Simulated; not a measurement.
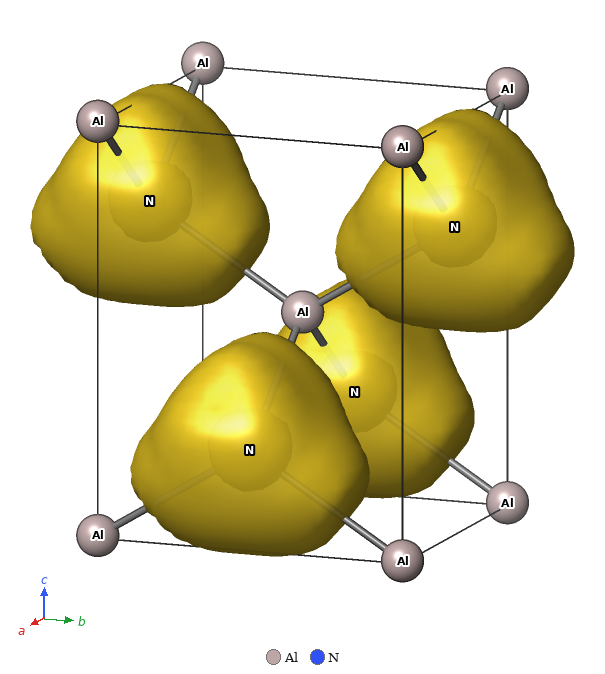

The picture shows: AlN. Isosurface of the electron localisation function at 0.65 (yellow), seen slightly off an axis. Core shells and regions of very low density are left out. Sticks mark near contacts.

Space group Imm2; a structure from a database of computed crystals, not necessarily the ambient phase; changed on purpose from its base cell (strained and moved within a subgroup).

The calculation used DFT PBEsol, scalar-relativistic, plane waves, PAW.

### Describe the localisation domains.

The ELF exceeds this value in two regions on N in which the atom's valence shell and bonds are merged, counted in one cell of 4 atoms. Regions shared between cells count once.

Values along some short contacts:
Al–N (1.86 Å): the ELF peaks at about 0.90 between the atoms, as expected for a polar covalent bond. Al–N (1.94 Å): the ELF peaks at about 0.90 in the valence shell of N, 0.8 Å from its nucleus, and is about 0.85 at the midpoint.

The PBEsol single point behind this (2 atoms in its input) took 8.1 s (wall time) on one thread (processor not recorded). Command: `dft run input.yaml --threads 1 --pin off --max-ram 1331MiB --backend cpu --events-out ev --progress --plain --runs-dir out`. The program was a development build.
